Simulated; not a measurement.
## Mending a single-point calculation on CoSi

System: CoSi (8 atoms in the cell).
Method of run A: DFT, LDA, plane waves, PAW, spin-polarised.

The structure derives from an entry of the Crystallography Open Database. Some settings of this run were made unusual or wrong on purpose. Text and figures count atoms from 1; the logs count them from 0 in places.

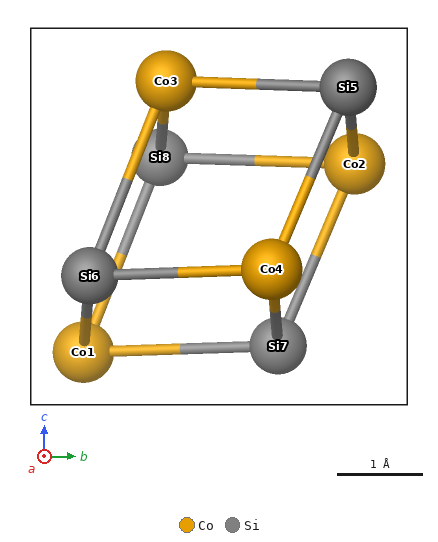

**Figure 1.** The input geometry (ball-and-stick view of the cell of the calculation, along the a axis; atoms are numbered from 1 in the order of the input). Near neighbours in the crystal (not all of them lie inside the picture): Co has 7 Si at 2.28 to 2.47 Å; Si has 7 Co at 2.28 to 2.47 Å.

**Input file, run A**
```yaml
crystal:
  lattice:
    - [4.438, 0.0, 0.0]
    - [0.0, 4.438, 0.0]
    - [0.0, 0.0, 4.438]
  atoms:
    - { symbol: Co, position: [0.14, 0.14, 0.14], spin: 3.0 }
    - { symbol: Co, position: [0.36, 0.86, 0.64], spin: 3.0 }
    - { symbol: Co, position: [0.64, 0.36, 0.86], spin: 3.0 }
    - { symbol: Co, position: [0.86, 0.64, 0.36], spin: 3.0 }
    - { symbol: Si, position: [0.843, 0.843, 0.843] }
    - { symbol: Si, position: [0.657, 0.157, 0.343] }
    - { symbol: Si, position: [0.343, 0.657, 0.157] }
    - { symbol: Si, position: [0.157, 0.343, 0.657] }
magnetization:
  spin_polarized: true
hamiltonian:
  xc: lda
  pseudopotentials: { kind: paw }
basis:
  ecutwfc: 250
kpoints:
  mp_grid: { grid: [5, 5, 5] }
scf:
  occupations: { method: fermi_dirac, width: 0.05 }
  lower_state_search: "off"
  max_iter: 100
output:
  forces: true
  stress: true
```

Launched with:
```bash
dft run input.yaml --threads 2 --pin off --max-ram 5120MiB --backend cpu --events-out ev --progress --plain --runs-dir out
```

Hardware: 2 threads of Arm Neoverse V1, 24 GiB of memory available, shared host.

**Output, shortened to warnings, some set-up lines, iterations and results (run A)**
```
Warning: basis.ecutwfc = 250 eV is below the records' recommended 420 eV, and the density's cutoff is lower with it unless basis.ecutrho_ratio is high enough to keep the records' density cutoff: compare with a run at a higher cutoff
WARN: the starting moments were not kept: the SCF closed with an absolute magnetisation of 5.7e-6 μB, where they sum to 12 μB in size (4 sites). That is at most 0.1 of that sum. Measured as dr2_m measures the in/out step, that magnetisation stands 1.0e-11 eV from none, at or under the dr2_threshold of 1.0e-7 eV: it is no larger than a step whose dr2_m would equal this threshold. The system may …
Basis set: ecut = 250 eV, 751 PW (Γ)
Symmetry: 12 space group operations
k-points: 11 of 125 (time reversal used)
Initial density: superposition of atomic densities (chi_scale 0.1, normalization cell)
[...]
SCF iter   1: F=—  HF=-22672.421205 eV  |F-HF|=—  |Δ(HF+E_count)|=         —  Δρ=1.85e-1 (↑1.85e-1 ↓1.62e-1)  dr2=3.24e0  dr2_m=2.33e1  M=3.571 μB ∫|m|=5.154 μB  β_m=0.30  …
SCF iter   2: F=—  HF=-22673.499356 eV  |F-HF|=—  |Δ(HF+E_count)|=    1.08e0  Δρ=1.79e-1 (↑1.20e-1 ↓1.79e-1)  dr2=7.37e0  dr2_m=1.74e1  M=2.613 μB ∫|m|=4.065 μB  β_m=0.65  …
SCF iter   3: F=—  HF=-22674.690927 eV  |F-HF|=—  |Δ(HF+E_count)|=    1.19e0  Δρ=9.39e-2 (↑9.39e-2 ↓6.17e-2)  dr2=8.48e-1  dr2_m=4.63e0  M=1.722 μB ∫|m|=2.833 μB  β_m=0.82  …
SCF iter   4: F=—  HF=-22675.709633 eV  |F-HF|=—  |Δ(HF+E_count)|=    1.02e0  Δρ=6.78e-2 (↑6.78e-2 ↓4.24e-2)  dr2=7.09e0  dr2_m=1.40e-1  M=0.153 μB ∫|m|=0.528 μB  β_m=0.91  …
SCF iter   5: F=—  HF=-22674.968943 eV  |F-HF|=—  |Δ(HF+E_count)|=   7.41e-1  Δρ=2.37e-2 (↑1.60e-2 ↓2.37e-2)  dr2=8.54e-2  dr2_m=3.03e-1  M=-0.234 μB ∫|m|=0.537 μB  β_m=0.79  …
SCF iter   6: F=—  HF=-22675.017557 eV  |F-HF|=—  |Δ(HF+E_count)|=   4.86e-2  Δρ=1.71e-3 (↑1.71e-3 ↓8.66e-4)  dr2=2.83e-3  dr2_m=5.47e-4  M=-0.009 μB ∫|m|=0.014 μB  β_m=0.84  …
SCF iter   7: F=—  HF=-22675.017584 eV  |F-HF|=—  |Δ(HF+E_count)|=   2.67e-5  Δρ=7.46e-4 (↑7.46e-4 ↓3.93e-4)  dr2=7.01e-4  dr2_m=6.89e-5  M=-0.004 μB ∫|m|=0.006 μB  β_m=0.91  …
SCF iter   8: F=—  HF=-22675.017533 eV  |F-HF|=—  |Δ(HF+E_count)|=   5.04e-5  Δρ=9.41e-5 (↑5.26e-5 ↓9.41e-5)  dr2=7.09e-6  dr2_m=2.73e-6  M=-0.001 μB ∫|m|=0.001 μB  β_m=0.95  …
SCF iter   9: F=—  HF=-22675.017552 eV  |F-HF|=—  |Δ(HF+E_count)|=   1.83e-5  Δρ=3.90e-5 (↑3.90e-5 ↓1.61e-5)  dr2=1.92e-6  dr2_m=1.61e-7  M=-0.000 μB ∫|m|=0.000 μB  β_m=0.98  …
SCF iter  10: F=-22675.017551 eV  HF=-22675.017551 eV  |F-HF|=2.16e-8  |Δ(HF+E_count)|=   2.64e-7  Δρ=4.32e-6 (↑4.32e-6 ↓3.11e-6)  dr2=2.87e-8  dr2_m=1.75e-9  M=-0.000 μB …
SCF iter  11: F=-22675.017551 eV  HF=-22675.017551 eV  |F-HF|=4.80e-10  |Δ(HF+E_count)|=   4.04e-9  Δρ=7.00e-7 (↑7.00e-7 ↓3.94e-7)  dr2=6.52e-10  dr2_m=2.59e-11  M=-0.000 μB …
SCF 1 converged in 11 iterations: F = -22675.017551 eV  dr2 = 6.52e-10
SCF converged after 11 iterations
Magnetization: -0.0000 μB (42.0000 up, 42.0000 down)
Absolute magnetization: 0.0000 μB (∫|ρ↑−ρ↓|, with the PAW one-centre terms)
Spin contamination: 0.0000 ħ² per cell (⟨S²⟩ above its minimum at these occupations)
Per-site moments (μB) at R_I (Å): [(-9.611501597288369e-7, 0.941734167307408), (-9.611501601532766e-7, 0.941734167307408), (-9.61150159502804e-7, 0.941734167307408), (-9.611501594267163e-7, 0.941734167307408), (2.3122531467465175e-7, 0.941734167307408), (2.312253145349861e-7, 0.941734167307408), …
Free energy (F): -22675.017551 eV
Harris-Foulkes:  -22675.017551 eV  (|F-HF|=4.80e-10)
Internal energy: -22675.002037 eV  (E = F + TS)
E sigma→0 (E₀):  -22675.009794 eV
Entropy (-TS):   -0.015515 eV (-1.939 meV/atom)
Fermi energy:    16.044605 eV
--- Per-component energies (eV) ---
  E_band       = -999.216542
  E_kinetic    = 2036.857676
  E_local      = -14402.830725  (includes V_loc(G=0)·N_el)
  E_nonlocal   = 2099.804877
  E_hartree    = 6278.303785
  E_xc         = -858.300970
  E_vxc        = -1018.561059  (∫ρ·V_xc dr)
  E_paw        = -7901.645897  (= ΣΔE_a)
  E_vpaw       = -2271.042842  (= ΣTr[D̂ρ^β])
  E_aug_tail   = -0.048306  (compensation charges beyond the density's cutoff)
  E_ewald      = -9929.152802
  E_core_change = 2.010325  (= ΣΔE_core)
  E_smearing   = -0.015515  (= −TS)
  E_closure    = 0.000000  (closes the sum)
  Σ components = -22675.017551   (vs F -22675.017551, Δ=0.00e0)
--- Forces (eV/Å), atoms counted from 1 ---
  atom   1  Co     0.12663448     0.12663448     0.12663448
  atom   2  Co    -0.12663448    -0.12663448     0.12663448
  atom   3  Co     0.12663448    -0.12663448    -0.12663448
  atom   4  Co    -0.12663448     0.12663448    -0.12663448
  atom   5  Si    -0.10863596    -0.10863596    -0.10863596
  atom   6  Si     0.10863596     0.10863596    -0.10863596
  atom   7  Si    -0.10863596     0.10863596     0.10863596
  atom   8  Si     0.10863596    -0.10863596     0.10863596
  max |Σ_I F_I| component: 1.53e-16 eV/Å
--- Stress (GPa, compression-positive) ---
      -12.002498      -0.000000       0.000000
       -0.000000     -12.002498       0.000000
        0.000000       0.000000     -12.002498
  P = ⅓ Tr σ = -12.0025 GPa (-120.025 kbar)
```

Q: What should be changed in this input?

A: Some settings of this run were drawn to be unusual or wrong. It converged; results that depend on the unusual settings are not reference values. The program warns: the cutoff is below the recommended one; starting moments were lost or changed.

A run of the same system that converges differs from this input as follows (lines with − go, lines with + come):
```diff
-  ecutwfc: 250
+  ecutwfc: 420
-  max_iter: 100
```

**Output, shortened to warnings, some set-up lines, iterations and results (run B)**
```
WARN: the starting moments were not kept: the SCF closed with an absolute magnetisation of 3.8e-6 μB, where they sum to 12 μB in size (4 sites). That is at most 0.1 of that sum. Measured as dr2_m measures the in/out step, that magnetisation stands 4.5e-12 eV from none, at or under the dr2_threshold of 1.0e-7 eV: it is no larger than a step whose dr2_m would equal this threshold. The system may …
Basis set: ecut = 420 eV, 1743 PW (Γ)
Symmetry: 12 space group operations
k-points: 11 of 125 (time reversal used)
Initial density: superposition of atomic densities (chi_scale 0.1, normalization cell)
[...]
SCF iter   1: F=—  HF=-22688.375247 eV  |F-HF|=—  |Δ(HF+E_count)|=         —  Δρ=2.01e-1 (↑1.56e-1 ↓2.01e-1)  dr2=5.17e0  dr2_m=2.51e1  M=3.200 μB ∫|m|=4.847 μB  β_m=0.30  …
SCF iter   2: F=—  HF=-22687.866339 eV  |F-HF|=—  |Δ(HF+E_count)|=   5.09e-1  Δρ=1.78e-1 (↑1.78e-1 ↓1.57e-1)  dr2=1.42e0  dr2_m=2.21e1  M=3.677 μB ∫|m|=5.402 μB  β_m=0.30  …
SCF iter   3: F=—  HF=-22689.112374 eV  |F-HF|=—  |Δ(HF+E_count)|=    1.25e0  Δρ=1.42e-1 (↑1.37e-1 ↓1.42e-1)  dr2=1.29e0  dr2_m=1.54e1  M=2.957 μB ∫|m|=4.569 μB  β_m=0.49  …
SCF iter   4: F=—  HF=-22692.990572 eV  |F-HF|=—  |Δ(HF+E_count)|=    3.88e0  Δρ=1.23e-1 (↑1.23e-1 ↓3.57e-2)  dr2=1.25e1  dr2_m=1.62e0  M=0.928 μB ∫|m|=1.854 μB  β_m=0.45  …
SCF iter   5: F=—  HF=-22691.487660 eV  |F-HF|=—  |Δ(HF+E_count)|=    1.50e0  Δρ=1.48e-2 (↑1.20e-2 ↓1.48e-2)  dr2=1.61e-1  dr2_m=9.32e-2  M=0.068 μB ∫|m|=0.412 μB  β_m=0.73  …
SCF iter   6: F=—  HF=-22691.582408 eV  |F-HF|=—  |Δ(HF+E_count)|=   9.47e-2  Δρ=9.01e-3 (↑9.01e-3 ↓4.22e-3)  dr2=3.27e-2  dr2_m=2.94e-2  M=0.089 μB ∫|m|=0.291 μB  β_m=0.86  …
SCF iter   7: F=—  HF=-22691.597282 eV  |F-HF|=—  |Δ(HF+E_count)|=   1.49e-2  Δρ=1.42e-3 (↑7.92e-4 ↓1.42e-3)  dr2=1.59e-3  dr2_m=8.05e-4  M=-0.012 μB ∫|m|=0.022 μB  β_m=0.89  …
SCF iter   8: F=—  HF=-22691.597262 eV  |F-HF|=—  |Δ(HF+E_count)|=   1.97e-5  Δρ=1.00e-3 (↑2.78e-4 ↓1.00e-3)  dr2=8.93e-4  dr2_m=1.15e-4  M=0.005 μB ∫|m|=0.011 μB  β_m=0.95  …
SCF iter   9: F=—  HF=-22691.597254 eV  |F-HF|=—  |Δ(HF+E_count)|=   8.18e-6  Δρ=5.19e-4 (↑3.76e-4 ↓5.19e-4)  dr2=4.31e-4  dr2_m=4.29e-6  M=0.001 μB ∫|m|=0.003 μB  β_m=0.86  …
SCF iter  10: F=—  HF=-22691.597187 eV  |F-HF|=—  |Δ(HF+E_count)|=   6.68e-5  Δρ=3.85e-5 (↑3.85e-5 ↓3.07e-5)  dr2=3.86e-6  dr2_m=5.44e-8  M=0.000 μB ∫|m|=0.000 μB  β_m=0.93  …
SCF iter  11: F=—  HF=-22691.597194 eV  |F-HF|=—  |Δ(HF+E_count)|=   7.42e-6  Δρ=2.48e-5 (↑1.25e-5 ↓2.48e-5)  dr2=8.85e-7  dr2_m=4.25e-8  M=-0.000 μB ∫|m|=0.000 μB  β_m=0.93  …
SCF iter  12: F=-22691.597194 eV  HF=-22691.597194 eV  |F-HF|=6.60e-9  |Δ(HF+E_count)|=   1.11e-7  Δρ=3.11e-6 (↑1.31e-6 ↓3.11e-6)  dr2=1.06e-8  dr2_m=1.05e-9  M=-0.000 μB …
SCF iter  13: F=-22691.597194 eV  HF=-22691.597194 eV  |F-HF|=1.06e-10  |Δ(HF+E_count)|=   1.41e-9  Δρ=3.84e-7 (↑3.84e-7 ↓2.64e-7)  dr2=1.47e-10  dr2_m=8.01e-12  M=-0.000 μB …
SCF 1 converged in 13 iterations: F = -22691.597194 eV  dr2 = 1.47e-10
SCF converged after 13 iterations
Magnetization: -0.0000 μB (42.0000 up, 42.0000 down)
Absolute magnetization: 0.0000 μB (∫|ρ↑−ρ↓|, with the PAW one-centre terms)
Spin contamination: 0.0000 ħ² per cell (⟨S²⟩ above its minimum at these occupations)
Per-site moments (μB) at R_I (Å): [(-6.349216972520485e-7, 0.941734167307408), (-6.349216975856611e-7, 0.941734167307408), (-6.349216971959531e-7, 0.941734167307408), (-6.349216976739117e-7, 0.941734167307408), (1.4292722283958724e-7, 0.941734167307408), (1.4292722264066256e-7, 0.941734167307408), …
Free energy (F): -22691.597194 eV
Harris-Foulkes:  -22691.597194 eV  (|F-HF|=1.06e-10)
Internal energy: -22691.580344 eV  (E = F + TS)
E sigma→0 (E₀):  -22691.588769 eV
Entropy (-TS):   -0.016850 eV (-2.106 meV/atom)
Fermi energy:    16.309862 eV
--- Per-component energies (eV) ---
  E_band       = -964.577686
  E_kinetic    = 2010.995352
  E_local      = -14281.754069  (includes V_loc(G=0)·N_el)
  E_nonlocal   = 1948.626706
  E_hartree    = 6182.674381
  E_xc         = -862.683801
  E_vxc        = -1024.228759  (∫ρ·V_xc dr)
  E_paw        = -7762.296617  (= ΣΔE_a)
  E_vpaw       = -1983.564663  (= ΣTr[D̂ρ^β])
  E_aug_tail   = 0.000180  (compensation charges beyond the density's cutoff)
  E_ewald      = -9929.152802
  E_core_change = 2.010325  (= ΣΔE_core)
  E_smearing   = -0.016850  (= −TS)
  E_closure    = -0.000000  (closes the sum)
  Σ components = -22691.597194   (vs F -22691.597194, Δ=0.00e0)
--- Forces (eV/Å), atoms counted from 1 ---
  atom   1  Co     0.08333041     0.08333041     0.08333041
  atom   2  Co    -0.08333041    -0.08333041     0.08333041
  atom   3  Co     0.08333041    -0.08333041    -0.08333041
  atom   4  Co    -0.08333041     0.08333041    -0.08333041
  atom   5  Si    -0.07258732    -0.07258732    -0.07258732
  atom   6  Si     0.07258732     0.07258732    -0.07258732
  atom   7  Si    -0.07258732     0.07258732     0.07258732
  atom   8  Si     0.07258732    -0.07258732     0.07258732
  max |Σ_I F_I| component: 1.53e-16 eV/Å
--- Stress (GPa, compression-positive) ---
      -12.716463      -0.000000       0.000000
       -0.000000     -12.716463       0.000000
        0.000000      -0.000000     -12.716463
  P = ⅓ Tr σ = -12.7165 GPa (-127.165 kbar)
```

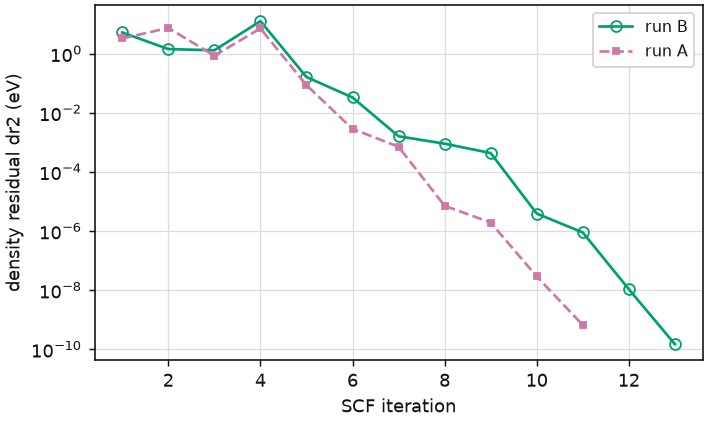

**Figure 2.** Convergence of the two runs: density residual dr2 against the SCF iteration. Run B takes 13 iterations in all, and run A takes 11.

**The two runs side by side**

```tsv
quantity	run A	run B
outcome	converged	converged
free energy per atom (eV)	−2834.3772	−2836.4496
energy per atom, smearing taken to zero (eV)	−2834.3762	−2836.4486
net moment of the cell (μB)	0.00	0.00
absolute moment of the cell (μB)	0.00	0.00
pressure (GPa)	−12.00	−12.72
largest force (eV/Å)	0.219	0.144
SCF iterations	11	13
irreducible k-points	11	11
plane waves at Γ	751	1743
wall time (shared host)	4.2 s	8.7 s
```

The free energy of run B is 2072.5 meV per atom lower, which comes mainly from the change of cutoff or grids; a solver setting shouldn't move a converged energy. The pressure goes from −12.00 to −12.72 GPa. The largest force goes from 0.219 to 0.144 eV/Å. More plane waves can only lower the energy of a fixed Hamiltonian, so the higher cutoff gives the lower value. The SCF takes 13 iterations against 11. The plane waves at Γ go from 751 to 1743. On the same kind of shared host run B took about 2 times as long.

Notes on run B: The program warns: starting moments were lost or changed. The cell is under a tension of 12.7 GPa at this level, so it is not at its volume of zero pressure.
